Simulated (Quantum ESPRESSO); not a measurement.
# Run report: PbO, band-structure run (part 1 of 2)

PbO (P4/nmm, 4 atoms in the cell), computed with Kohn-Sham DFT of a periodic cell, LDA, GBRV 1.5 LDA, no spin polarisation (Quantum ESPRESSO 7.5).

The structure derives from an entry of the Crystallography Open Database.

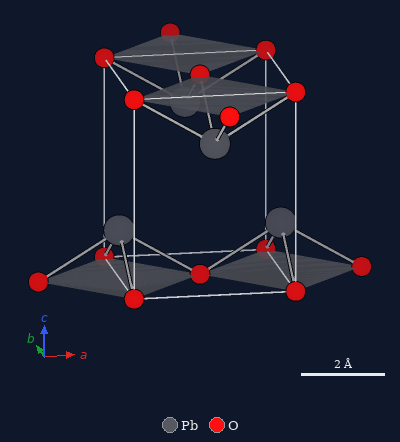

*The input geometry (polyhedral view of the cell of the calculation, seen slightly off an axis; polyhedra are completed across the faces of the cell).*

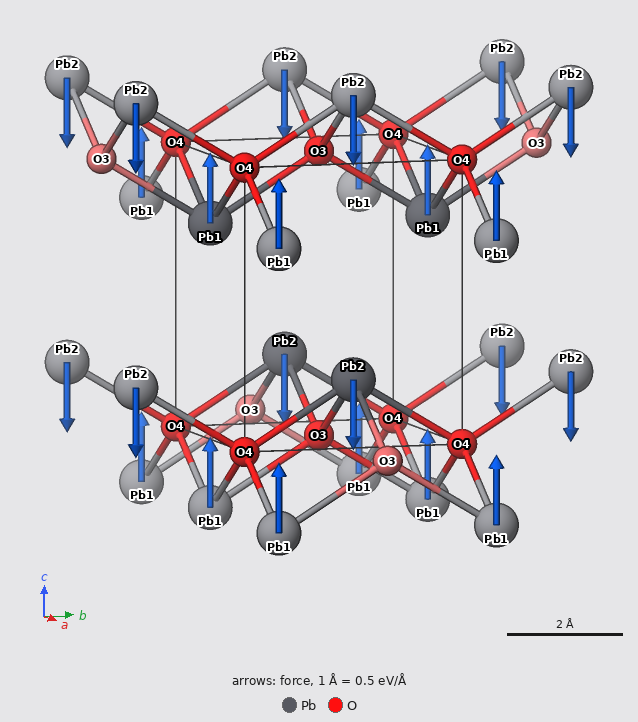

*Forces on the atoms as blue arrows (ball-and-stick view of the cell of the calculation, seen slightly off an axis; neighbours outside the cell are drawn fainter; atoms are numbered from 1 in the order of the input).*

The largest act on Pb1, Pb2 (0.62 eV/Å). The geometry is not a stationary point of this energy.

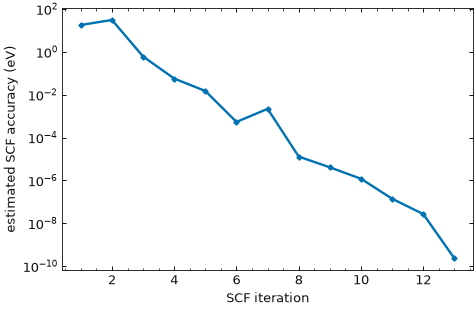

*Convergence of the self-consistent field: estimated SCF accuracy against the iteration.*

The field takes 13 iterations in all.

These pictures come from the run below.

## Input file
```
&CONTROL
  calculation = 'scf'
  prefix = 'pwscf'
  outdir = './tmp'
  pseudo_dir = './pseudo'
  tprnfor = .true.
  tstress = .true.
  disk_io = 'low'
/
&SYSTEM
  ibrav = 0
  celldm(1) = 8
  nat = 4
  ntyp = 2
  ecutwfc = 45
  ecutrho = 360
  nbnd = 28
  occupations = 'smearing'
  smearing = 'fd'
  degauss = 0.00367493
/
&ELECTRONS
  conv_thr = 8d-10
  electron_maxstep = 120
  mixing_beta = 0.5
/
ATOMIC_SPECIES
Pb   207.2000 pb_lda_v1.uspp.F.UPF
O     15.9990 o_lda_v1.2.uspp.F.UPF
CELL_PARAMETERS alat
  0.9425009046571   0.0000000000000   0.0000000000000
  0.0000000000000   0.9425009046571   0.0000000000000
  0.0000000000000   0.0000000000000   1.1834409855469
ATOMIC_POSITIONS crystal
Pb     0.5000000000    0.0000000000    0.7600000000
Pb     0.0000000000    0.5000000000    0.2400000000
O      0.5000000000    0.5000000000    0.0000000000
O      0.0000000000    0.0000000000    0.0000000000
K_POINTS automatic
7 7 6 0 0 0
```

## File bands_first_try.in
```
&CONTROL
  calculation = 'bands'
  prefix = 'pwscf'
  outdir = './tmp'
  pseudo_dir = './pseudo'
  disk_io = 'low'
  verbosity = 'high'
/
&SYSTEM
  ibrav = 0
  celldm(1) = 8
  nat = 4
  ntyp = 2
  ecutwfc = 45
  ecutrho = 360
  nbnd = 28
  occupations = 'smearing'
  smearing = 'fd'
  degauss = 0.00367493
/
&ELECTRONS
  conv_thr = 1d-08
  electron_maxstep = 120
  mixing_beta = 0.5
  diago_full_acc = .true.
  startingwfc = 'random'
/
ATOMIC_SPECIES
Pb   207.2000 pb_lda_v1.uspp.F.UPF
O     15.9990 o_lda_v1.2.uspp.F.UPF
CELL_PARAMETERS alat
  0.9425009046571   0.0000000000000   0.0000000000000
  0.0000000000000   0.9425009046571   0.0000000000000
  0.0000000000000   0.0000000000000   1.1834409855469
ATOMIC_POSITIONS crystal
Pb     0.5000000000    0.0000000000    0.7600000000
Pb     0.0000000000    0.5000000000    0.2400000000
O      0.5000000000    0.5000000000    0.0000000000
O      0.0000000000    0.0000000000    0.0000000000
K_POINTS crystal
60
 0.0000000000  0.0000000000  0.0000000000 1
 0.0000000000  0.0833333333  0.0000000000 1
 0.0000000000  0.1666666667  0.0000000000 1
 0.0000000000  0.2500000000  0.0000000000 1
 0.0000000000  0.3333333333  0.0000000000 1
 0.0000000000  0.4166666667  0.0000000000 1
 0.0000000000  0.5000000000  0.0000000000 1
 0.0833333333  0.5000000000  0.0000000000 1
 0.1666666667  0.5000000000  0.0000000000 1
 0.2500000000  0.5000000000  0.0000000000 1
 0.3333333333  0.5000000000  0.0000000000 1
 0.4166666667  0.5000000000  0.0000000000 1
 0.5000000000  0.5000000000  0.0000000000 1
 0.4375000000  0.4375000000  0.0000000000 1
 0.3750000000  0.3750000000  0.0000000000 1
 0.3125000000  0.3125000000  0.0000000000 1
 0.2500000000  0.2500000000  0.0000000000 1
 0.1875000000  0.1875000000  0.0000000000 1
 0.1250000000  0.1250000000  0.0000000000 1
 0.0625000000  0.0625000000  0.0000000000 1
 0.0000000000  0.0000000000  0.0000000000 1
 0.0000000000  0.0000000000  0.1250000000 1
 0.0000000000  0.0000000000  0.2500000000 1
 0.0000000000  0.0000000000  0.3750000000 1
 0.0000000000  0.0000000000  0.5000000000 1
 0.0000000000  0.0833333333  0.5000000000 1
 0.0000000000  0.1666666667  0.5000000000 1
 0.0000000000  0.2500000000  0.5000000000 1
 0.0000000000  0.3333333333  0.5000000000 1
 0.0000000000  0.4166666667  0.5000000000 1
 0.0000000000  0.5000000000  0.5000000000 1
 0.0833333333  0.5000000000  0.5000000000 1
 0.1666666667  0.5000000000  0.5000000000 1
 0.2500000000  0.5000000000  0.5000000000 1
 0.3333333333  0.5000000000  0.5000000000 1
 0.4166666667  0.5000000000  0.5000000000 1
 0.5000000000  0.5000000000  0.5000000000 1
 0.4500000000  0.4500000000  0.5000000000 1
 0.4000000000  0.4000000000  0.5000000000 1
 0.3500000000  0.3500000000  0.5000000000 1
 0.3000000000  0.3000000000  0.5000000000 1
 0.2500000000  0.2500000000  0.5000000000 1
 0.2000000000  0.2000000000  0.5000000000 1
 0.1500000000  0.1500000000  0.5000000000 1
 0.1000000000  0.1000000000  0.5000000000 1
 0.0500000000  0.0500000000  0.5000000000 1
 0.0000000000  0.0000000000  0.5000000000 1
 0.0000000000  0.5000000000  0.0000000000 1
 0.0000000000  0.5000000000  0.0833333333 1
 0.0000000000  0.5000000000  0.1666666667 1
 0.0000000000  0.5000000000  0.2500000000 1
 0.0000000000  0.5000000000  0.3333333333 1
 0.0000000000  0.5000000000  0.4166666667 1
 0.0000000000  0.5000000000  0.5000000000 1
 0.5000000000  0.5000000000  0.0000000000 1
 0.5000000000  0.5000000000  0.1000000000 1
 0.5000000000  0.5000000000  0.2000000000 1
 0.5000000000  0.5000000000  0.3000000000 1
 0.5000000000  0.5000000000  0.4000000000 1
 0.5000000000  0.5000000000  0.5000000000 1
```

## File bands.in
```
&CONTROL
  calculation = 'bands'
  prefix = 'pwscf'
  outdir = './tmp'
  pseudo_dir = './pseudo'
  disk_io = 'low'
  verbosity = 'high'
/
&SYSTEM
  ibrav = 0
  celldm(1) = 8
  nat = 4
  ntyp = 2
  ecutwfc = 45
  ecutrho = 360
  nbnd = 28
  occupations = 'smearing'
  smearing = 'fd'
  degauss = 0.00367493
/
&ELECTRONS
  conv_thr = 1d-08
  electron_maxstep = 120
  mixing_beta = 0.5
  diago_full_acc = .true.
/
ATOMIC_SPECIES
Pb   207.2000 pb_lda_v1.uspp.F.UPF
O     15.9990 o_lda_v1.2.uspp.F.UPF
CELL_PARAMETERS alat
  0.9425009046571   0.0000000000000   0.0000000000000
  0.0000000000000   0.9425009046571   0.0000000000000
  0.0000000000000   0.0000000000000   1.1834409855469
ATOMIC_POSITIONS crystal
Pb     0.5000000000    0.0000000000    0.7600000000
Pb     0.0000000000    0.5000000000    0.2400000000
O      0.5000000000    0.5000000000    0.0000000000
O      0.0000000000    0.0000000000    0.0000000000
K_POINTS crystal
60
 0.0000000000  0.0000000000  0.0000000000 1
 0.0000000000  0.0833333333  0.0000000000 1
 0.0000000000  0.1666666667  0.0000000000 1
 0.0000000000  0.2500000000  0.0000000000 1
 0.0000000000  0.3333333333  0.0000000000 1
 0.0000000000  0.4166666667  0.0000000000 1
 0.0000000000  0.5000000000  0.0000000000 1
 0.0833333333  0.5000000000  0.0000000000 1
 0.1666666667  0.5000000000  0.0000000000 1
 0.2500000000  0.5000000000  0.0000000000 1
 0.3333333333  0.5000000000  0.0000000000 1
 0.4166666667  0.5000000000  0.0000000000 1
 0.5000000000  0.5000000000  0.0000000000 1
 0.4375000000  0.4375000000  0.0000000000 1
 0.3750000000  0.3750000000  0.0000000000 1
 0.3125000000  0.3125000000  0.0000000000 1
 0.2500000000  0.2500000000  0.0000000000 1
 0.1875000000  0.1875000000  0.0000000000 1
 0.1250000000  0.1250000000  0.0000000000 1
 0.0625000000  0.0625000000  0.0000000000 1
 0.0000000000  0.0000000000  0.0000000000 1
 0.0000000000  0.0000000000  0.1250000000 1
 0.0000000000  0.0000000000  0.2500000000 1
 0.0000000000  0.0000000000  0.3750000000 1
 0.0000000000  0.0000000000  0.5000000000 1
 0.0000000000  0.0833333333  0.5000000000 1
 0.0000000000  0.1666666667  0.5000000000 1
 0.0000000000  0.2500000000  0.5000000000 1
 0.0000000000  0.3333333333  0.5000000000 1
 0.0000000000  0.4166666667  0.5000000000 1
 0.0000000000  0.5000000000  0.5000000000 1
 0.0833333333  0.5000000000  0.5000000000 1
 0.1666666667  0.5000000000  0.5000000000 1
 0.2500000000  0.5000000000  0.5000000000 1
 0.3333333333  0.5000000000  0.5000000000 1
 0.4166666667  0.5000000000  0.5000000000 1
 0.5000000000  0.5000000000  0.5000000000 1
 0.4500000000  0.4500000000  0.5000000000 1
 0.4000000000  0.4000000000  0.5000000000 1
 0.3500000000  0.3500000000  0.5000000000 1
 0.3000000000  0.3000000000  0.5000000000 1
 0.2500000000  0.2500000000  0.5000000000 1
 0.2000000000  0.2000000000  0.5000000000 1
 0.1500000000  0.1500000000  0.5000000000 1
 0.1000000000  0.1000000000  0.5000000000 1
 0.0500000000  0.0500000000  0.5000000000 1
 0.0000000000  0.0000000000  0.5000000000 1
 0.0000000000  0.5000000000  0.0000000000 1
 0.0000000000  0.5000000000  0.0833333333 1
 0.0000000000  0.5000000000  0.1666666667 1
 0.0000000000  0.5000000000  0.2500000000 1
 0.0000000000  0.5000000000  0.3333333333 1
 0.0000000000  0.5000000000  0.4166666667 1
 0.0000000000  0.5000000000  0.5000000000 1
 0.5000000000  0.5000000000  0.0000000000 1
 0.5000000000  0.5000000000  0.1000000000 1
 0.5000000000  0.5000000000  0.2000000000 1
 0.5000000000  0.5000000000  0.3000000000 1
 0.5000000000  0.5000000000  0.4000000000 1
 0.5000000000  0.5000000000  0.5000000000 1
```

Command:
```bash
OMP_NUM_THREADS=1 mpirun -n 2 pw.x -nk 2 -in pw.in > pw.out
OMP_NUM_THREADS=1 mpirun -n 2 pw.x -nk 2 -in bands_first_try.in > bands_first_try.out
OMP_NUM_THREADS=1 mpirun -n 2 pw.x -nk 2 -in bands.in > bands.out
```

## What the program printed
```
This program is part of the open-source Quantum ESPRESSO suite
     for quantum simulation of materials; please cite
         "P. Giannozzi et al., J. Phys.:Condens. Matter 21 395502 (2009);
         "P. Giannozzi et al., J. Phys.:Condens. Matter 29 465901 (2017);
         "P. Giannozzi et al., J. Chem. Phys. 152 154105 (2020);
          URL
     in publications or presentations arising from this work. More details at

     Message from routine setup:
     using ibrav=0 with symmetry is DISCOURAGED, use correct ibrav instead

     K-points division:     npool     =       2
     Subspace diagonalization in iterative solution of the eigenvalue problem:
     a serial algorithm will be used

     G-vector sticks info
     --------------------
     sticks:   dense  smooth     PW     G-vecs:    dense   smooth      PW
     Sum        1617     805    241                62081    21877    3583

     Using Slab Decomposition

     bravais-lattice index     =            0
     lattice parameter (alat)  =       8.0000  a.u.
     unit-cell volume          =     538.2451 (a.u.)^3
     number of atoms/cell      =            4
     number of atomic types    =            2
     number of electrons       =        40.00
     number of Kohn-Sham states=           28
     kinetic-energy cutoff     =      45.0000  Ry
     charge density cutoff     =     360.0000  Ry
     scf convergence threshold =      8.0E-10
     mixing beta               =       0.5000
     number of iterations used =            8  plain     mixing
     Exchange-correlation= SLA  PZ   NOGX NOGC
                           (   1   1   0   0   0   0   0)

     celldm(1)=   8.000000  celldm(2)=   0.000000  celldm(3)=   0.000000
     celldm(4)=   0.000000  celldm(5)=   0.000000  celldm(6)=   0.000000

     crystal axes: (cart. coord. in units of alat)
               a(1) = (   0.942501   0.000000   0.000000 )
               a(2) = (   0.000000   0.942501   0.000000 )
               a(3) = (   0.000000   0.000000   1.183441 )

     reciprocal axes: (cart. coord. in units 2 pi/alat)
               b(1) = (  1.061007  0.000000  0.000000 )
               b(2) = (  0.000000  1.061007  0.000000 )
               b(3) = (  0.000000  0.000000  0.844994 )

     PseudoPot. # 1 for Pb read from file:
     pb_lda_v1.uspp.F.UPF
     Pseudo is Ultrasoft + core correction, Zval = 14.0
     Generated by new atomic code, or converted to UPF format
     Using radial grid of  899 points,  6 beta functions with:
                l(1) =   0
                l(2) =   0
                l(3) =   1
                l(4) =   1
                l(5) =   2
                l(6) =   2
     Q(r) pseudized with  6 coefficients,  rinner =    1.000   1.000   1.000
                                                       1.000   1.000

     PseudoPot. # 2 for O  read from file:
     o_lda_v1.2.uspp.F.UPF
     Pseudo is Ultrasoft + core correction, Zval =  6.0
     Generated by new atomic code, or converted to UPF format
     Using radial grid of  737 points,  5 beta functions with:
                l(1) =   0
                l(2) =   0
                l(3) =   1
                l(4) =   1
                l(5) =   2
     Q(r) pseudized with  8 coefficients,  rinner =    0.900   0.900   0.900
                                                       0.900   0.900

     atomic species   valence    mass     pseudopotential
     Pb               14.00   207.20000     Pb( 1.00)
     O                 6.00    15.99900     O ( 1.00)

     16 Sym. Ops., with inversion, found ( 8 have fractional translation)

   Cartesian axes

     site n.     atom                  positions (alat units)
         1        Pb     tau(   1) = (   0.4712505   0.0000000   0.8994151  )
         2        Pb     tau(   2) = (   0.0000000   0.4712505   0.2840258  )
         3        O      tau(   3) = (   0.4712505   0.4712505   0.0000000  )
         4        O      tau(   4) = (   0.0000000   0.0000000   0.0000000  )

     number of k points=    40  Fermi-Dirac smearing, width (Ry)=  0.0037
                       cart. coord. in units 2pi/alat
        k(    1) = (   0.0000000   0.0000000   0.0000000), wk =   0.0068027
        k(    2) = (   0.0000000   0.0000000   0.1408323), wk =   0.0136054
        k(    3) = (   0.0000000   0.0000000   0.2816645), wk =   0.0136054
        k(    4) = (   0.0000000   0.0000000  -0.4224968), wk =   0.0068027
        k(    5) = (   0.0000000   0.1515724   0.0000000), wk =   0.0272109
        k(    6) = (   0.0000000   0.1515724   0.1408323), wk =   0.0544218
        k(    7) = (   0.0000000   0.1515724   0.2816645), wk =   0.0544218
        k(    8) = (   0.0000000   0.1515724  -0.4224968), wk =   0.0272109
        k(    9) = (   0.0000000   0.3031448   0.0000000), wk =   0.0272109
        k(   10) = (   0.0000000   0.3031448   0.1408323), wk =   0.0544218
        k(   11) = (   0.0000000   0.3031448   0.2816645), wk =   0.0544218
        k(   12) = (   0.0000000   0.3031448  -0.4224968), wk =   0.0272109
        k(   13) = (   0.0000000   0.4547173   0.0000000), wk =   0.0272109
        k(   14) = (   0.0000000   0.4547173   0.1408323), wk =   0.0544218
        k(   15) = (   0.0000000   0.4547173   0.2816645), wk =   0.0544218
        k(   16) = (   0.0000000   0.4547173  -0.4224968), wk =   0.0272109
        k(   17) = (   0.1515724   0.1515724   0.0000000), wk =   0.0272109
        k(   18) = (   0.1515724   0.1515724   0.1408323), wk =   0.0544218
        k(   19) = (   0.1515724   0.1515724   0.2816645), wk =   0.0544218
        k(   20) = (   0.1515724   0.1515724  -0.4224968), wk =   0.0272109
        k(   21) = (   0.1515724   0.3031448   0.0000000), wk =   0.0544218
        k(   22) = (   0.1515724   0.3031448   0.1408323), wk =   0.1088435
        k(   23) = (   0.1515724   0.3031448   0.2816645), wk =   0.1088435
        k(   24) = (   0.1515724   0.3031448  -0.4224968), wk =   0.0544218
        k(   25) = (   0.1515724   0.4547173   0.0000000), wk =   0.0544218
        k(   26) = (   0.1515724   0.4547173   0.1408323), wk =   0.1088435
        k(   27) = (   0.1515724   0.4547173   0.2816645), wk =   0.1088435
        k(   28) = (   0.1515724   0.4547173  -0.4224968), wk =   0.0544218
        k(   29) = (   0.3031448   0.3031448   0.0000000), wk =   0.0272109
        k(   30) = (   0.3031448   0.3031448   0.1408323), wk =   0.0544218
        k(   31) = (   0.3031448   0.3031448   0.2816645), wk =   0.0544218
        k(   32) = (   0.3031448   0.3031448  -0.4224968), wk =   0.0272109
        k(   33) = (   0.3031448   0.4547173   0.0000000), wk =   0.0544218
        k(   34) = (   0.3031448   0.4547173   0.1408323), wk =   0.1088435
        k(   35) = (   0.3031448   0.4547173   0.2816645), wk =   0.1088435
        k(   36) = (   0.3031448   0.4547173  -0.4224968), wk =   0.0544218
        k(   37) = (   0.4547173   0.4547173   0.0000000), wk =   0.0272109
        k(   38) = (   0.4547173   0.4547173   0.1408323), wk =   0.0544218
        k(   39) = (   0.4547173   0.4547173   0.2816645), wk =   0.0544218
        k(   40) = (   0.4547173   0.4547173  -0.4224968), wk =   0.0272109

     Dense  grid:    62081 G-vectors     FFT dimensions: (  48,  48,  60)

     Smooth grid:    21877 G-vectors     FFT dimensions: (  36,  36,  45)

     Check: negative core charge=   -0.000003

     Initial potential from superposition of free atoms

     starting charge      39.9964, renormalised to      40.0000

     negative rho (up, down):  3.211E-02 0.000E+00
     Starting wfcs are   26 randomized atomic wfcs +    2 random wfcs

     Self-consistent Calculation

     iteration #  1     ecut=    45.00 Ry     beta= 0.50
     Davidson diagonalization with overlap
     ethr =  1.00E-02,  avg # of iterations =  5.2

     negative rho (up, down):  3.039E-02 0.000E+00

     total energy              =    -392.09311384 Ry
     estimated scf accuracy    <       1.34803812 Ry

     iteration #  2     ecut=    45.00 Ry     beta= 0.50
     Davidson diagonalization with overlap
     ethr =  3.37E-03,  avg # of iterations =  2.5

     negative rho (up, down):  3.172E-02 0.000E+00

     total energy              =    -392.24254537 Ry
     estimated scf accuracy    <       2.28909917 Ry

     iteration #  3     ecut=    45.00 Ry     beta= 0.50
     Davidson diagonalization with overlap
     ethr =  3.37E-03,  avg # of iterations =  2.0

     negative rho (up, down):  3.165E-02 0.000E+00

     total energy              =    -392.66064542 Ry
     estimated scf accuracy    <       0.04470736 Ry

     iteration #  4     ecut=    45.00 Ry     beta= 0.50
     Davidson diagonalization with overlap
     ethr =  1.12E-04,  avg # of iterations =  1.7

     negative rho (up, down):  3.172E-02 0.000E+00

     total energy              =    -392.66301432 Ry
     estimated scf accuracy    <       0.00422542 Ry

     iteration #  5     ecut=    45.00 Ry     beta= 0.50
     Davidson diagonalization with overlap
     ethr =  1.06E-05,  avg # of iterations =  2.6

     negative rho (up, down):  3.174E-02 0.000E+00

     total energy              =    -392.66383682 Ry
     estimated scf accuracy    <       0.00112988 Ry

     iteration #  6     ecut=    45.00 Ry     beta= 0.50
     Davidson diagonalization with overlap
     ethr =  2.82E-06,  avg # of iterations =  4.2

     negative rho (up, down):  3.177E-02 0.000E+00

     total energy              =    -392.66412992 Ry
     estimated scf accuracy    <       0.00003943 Ry
```
